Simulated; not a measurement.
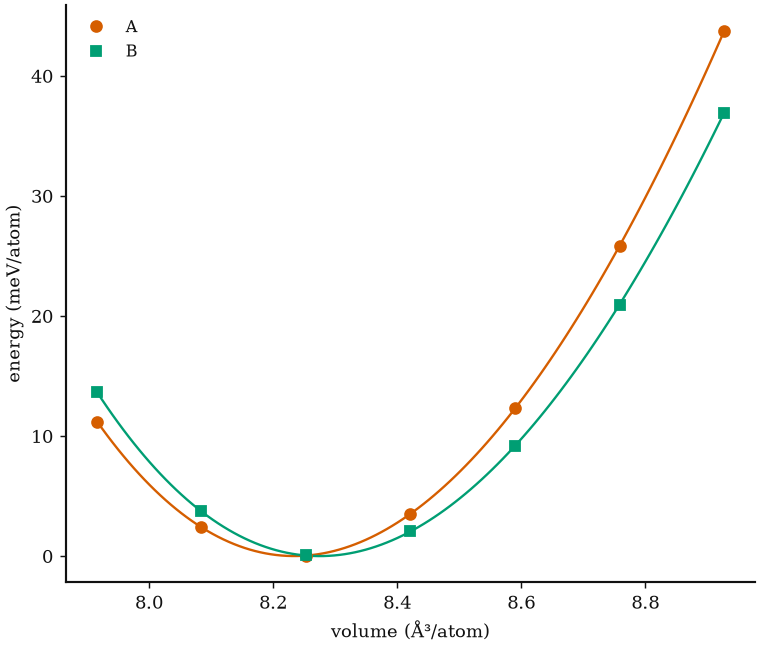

The figure compares two calculations of the energy against volume, each curve from its own zero. The first is for AlN, space group Fm-3m (No. 225).

The cell holds 2 atoms.

Calculation: all-electron LAPW DFT, no spin polarisation; energies at scaled volumes of the given cell, shape and fractions fixed, counted from the fit's minimum, third-order Birch-Murnaghan fit. Level: r2SCAN.

- k mesh: 11×11×11
- occupations: Fermi–Dirac
- smearing width: 0.05 eV
- potentials: all electron LAPW, scalar relativistic
- program settings: basis error eV/atom 0.001

In the second, the level changes from r2SCAN to PBEsol.

Question: Which of A and B is the second calculation, and what did the change do?

Answer: B. The equilibrium volume rises from 8.23 to 8.28 Å³/atom (+0.6 %) and the bulk modulus falls from 274 to 261 GPa (−4.7 %).

V0 and the bulk modulus come from third-order Birch–Murnaghan fits.

Wall-clock times with 2 atoms in the input: PBEsol equation of state, 21 s; r2SCAN equation of state, 26 s. They ran on one thread of Intel Xeon 6975P-C (Granite Rapids). Each time covers all that its run computed. The hosts were shared, and the program was a development build.
